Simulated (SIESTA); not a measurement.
## A series of single points on TlI

System: TlI (2 atoms in the cell).
Method: Kohn-Sham DFT of a periodic cell, PBEsol, PseudoDojo 0.4 standard, converted to PSML, no spin polarisation (SIESTA 5.4.2).

The 7 runs differ only in the geometry, by an even scaling of the cell at fixed fractional positions. The structure derives from an entry of the Crystallography Open Database.

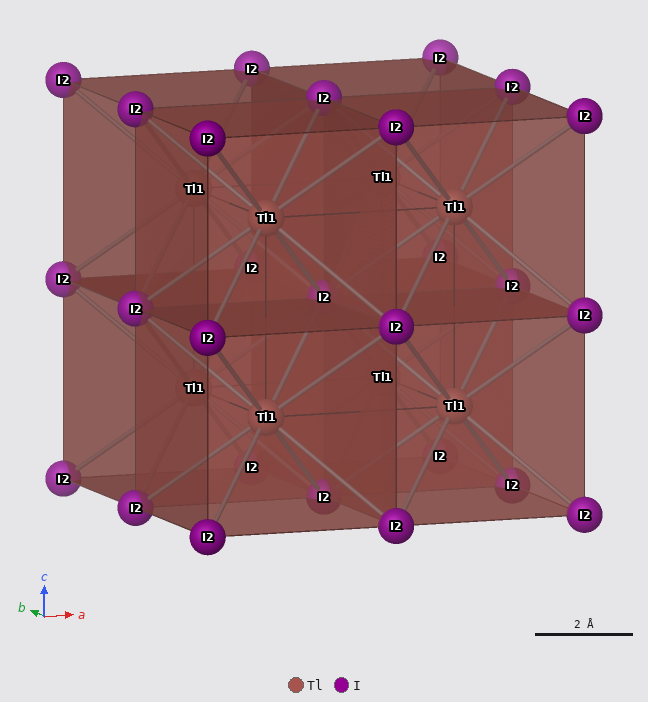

Figure 1. The structure of run 4 (polyhedral view of the cell of the calculation, seen slightly off an axis; polyhedra are completed across the faces of the cell; atoms are numbered from 1 in the order of the input). An atom can appear more than once, as a periodic image.

## Input of run 4
```
SystemName                      TlI
SystemLabel                     TlI
NumberOfSpecies                 2
NumberOfAtoms                   2
%block ChemicalSpeciesLabel
  1  81 Tl
  2  53 I
%endblock ChemicalSpeciesLabel

LatticeConstant                 1.0 Ang
%block LatticeVectors
     4.1980000000     0.0000000000     0.0000000000
     0.0000000000     4.1980000000     0.0000000000
     0.0000000000     0.0000000000     4.1980000000
%endblock LatticeVectors
AtomicCoordinatesFormat         Fractional
%block AtomicCoordinatesAndAtomicSpecies
     0.0000000000     0.0000000000     0.0000000000  1  Tl
     0.5000000000     0.5000000000     0.5000000000  2  I
%endblock AtomicCoordinatesAndAtomicSpecies

%block kgrid.MonkhorstPack
    6   0   0  0.0
    0   6   0  0.0
    0   0   6  0.0
%endblock kgrid.MonkhorstPack
XC.Functional                   GGA
XC.Authors                      PBEsol
PAO.BasisSize                   DZP
PAO.EnergyShift                 0.003 Ry
Mesh.Cutoff                     500 Ry
OccupationFunction              FD
ElectronicTemperature           0.05 eV
MaxSCFIterations                120
SCF.MustConverge                false
SCF.Mixer.Method                Pulay
SCF.Mixer.Weight                0.25
SCF.Mixer.History               8
SCF.DM.Tolerance                5.0e-05
SCF.H.Tolerance                 1.0e-03 eV
WriteForces                     true
Charge.Mulliken                 end
%block PAO.Basis
  Tl 4
  n=6 0 2
    6.602 0.000
  n=6 1 2
    9.500 0.000
  n=5 2 2
    4.502 0.000
  n=6 2 1
    9.500
%endblock PAO.Basis
```

Command:
```bash
siesta < TlI.fdf > TlI.out 2>&1
```

Run 2 differs from it as follows:
```diff
-     4.1980000000     0.0000000000     0.0000000000
-     0.0000000000     4.1980000000     0.0000000000
-     0.0000000000     0.0000000000     4.1980000000
+     4.1412633152     0.0000000000     0.0000000000
+     0.0000000000     4.1412633152     0.0000000000
+     0.0000000000     0.0000000000     4.1412633152
```

## Results, with one run withheld

| run | volume per atom (Å³) | free energy per atom, from the lowest run given (meV) | pressure (GPa) | gap on the mesh (eV) |
| --- | --- | --- | --- | --- |
| 1 | 34.772 | 1.05 | 0.68 | 1.29 |
| 2 | 35.511 | ? | ? | ? |
| 3 | 36.251 | 0.00 | −0.39 | 1.45 |
| 4 | 36.991 | 2.87 | −0.84 | 1.52 |
| 5 | 37.731 | 7.72 | −1.24 | 1.59 |
| 6 | 38.471 | 14.22 | −1.56 | 1.65 |
| 7 | 39.211 | 22.17 | −1.87 | 1.71 |

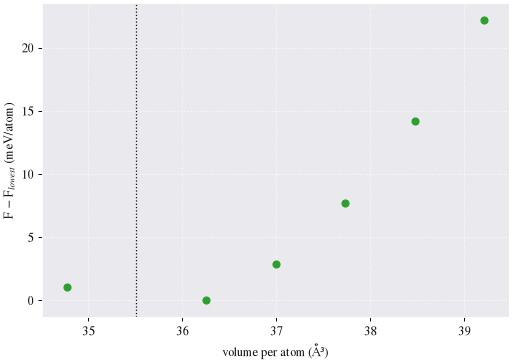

Figure 2. Free energy per atom of the runs given; the dotted line marks run 2.

Estimate the energy of run 2 from the others.

A cubic polynomial in V^(−2/3) (the Birch–Murnaghan form), fitted to the 6 runs given, misses them by at most 0.02 meV per atom. With x = V^(−2/3) − 0.08975 Å⁻², it reads F = 4.0221 − 3710.1 x + 7.028e+05 x² + 5.6101e+06 x³ (meV per atom). At run 2 it gives −0.73 meV per atom, and the run itself gives −0.71. The slope of the fit gives a pressure −dF/dV of 0.10 GPa there, and the run prints 0.11 GPa. The fit has its minimum at 35.655 Å³ per atom, where V d²F/dV² gives 25.4 GPa: the bulk modulus at this level, since symmetry fixes the shape and the positions. The gap on the mesh goes, without turning, from 1.29 eV in run 1 to 1.71 eV in run 7; run 2 has 1.38 eV. These are gaps of this functional on this mesh, which can miss the band edges; they aren't the measured gap.

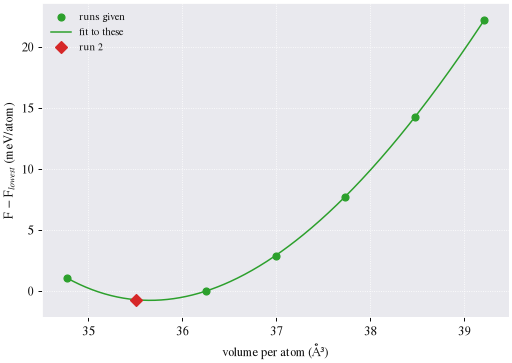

Figure 3. The fit and the withheld run.

## Some lines of the output (run 2)
```
[...]
outcell: Cell volume (Ang**3)        :     71.0229
stepf: Fermi-Dirac step function
siesta: Etot    =     -2004.515503
siesta: FreeEng =     -2004.515503
        iscf     Eharris(eV)        E_KS(eV)     FreeEng(eV)     dDmax    Ef(eV) dHmax(eV)
siesta: E_KS(eV) =            -2004.7091
siesta: E_KS - E_eggbox =     -2004.7091
siesta: Etot    =     -2004.709140
siesta: FreeEng =     -2004.709140
siesta:         Fermi =      -4.592993
siesta: Cell volume =         71.022922 Ang**3
    Orbital volume contribution        =           2.658629 eV
```

Notes: Points of doubt noted for this run: mulliken charges of long orbitals. Spin–orbit coupling is left out, which matters for Tl. With a small basis of atomic orbitals these values can differ much from converged plane-wave results.

Timing: 7 timed runs behind this (PBEsol single point; inputs of 2 atoms) took 23 to 30 s of wall time each (median 27 s), on one thread of Intel Xeon 6975P-C (Granite Rapids). Launch command of the longest: `siesta TlI.fdf > TlI.out 2>&1`. The hosts were shared, so the times are rough.
